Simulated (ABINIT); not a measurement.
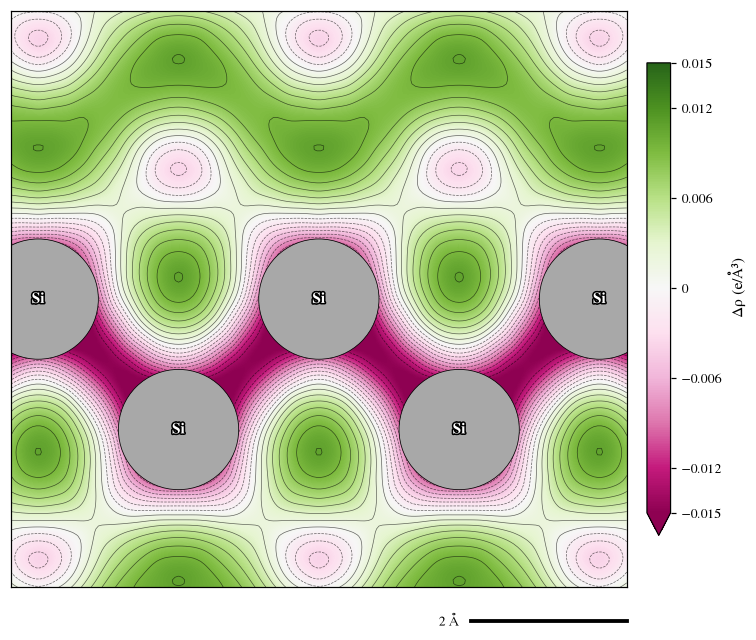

Si. Difference of the valence pseudo-densities of two functionals at the same geometry, on the (110) plane of the calculation cell: WC less BLYP.

Space group I4₁/amd; a cell that goes back to a database of computed crystals (as listed there, or changed since), not necessarily the ambient phase.

Both computed with ABINIT (plane waves, PAW), on the same k-point mesh. Grey discs cover the atomic cores.

**What does the difference map show?**

Against BLYP, WC gives less density around Si (−0.006 e/Å³ on average at 0.9 Å from the nucleus), more density in the space between the atoms (+0.007 e/Å³ on average) and a change of −0.015 e/Å³ at the midpoint of Si–Si.

Wall-clock times with 2 atoms in the input: WC single point, 19 s; BLYP single point, 22 s. They ran on one thread of Arm Neoverse V2. This isn't a like-for-like benchmark. The hosts were shared with other jobs, which can slow a run.
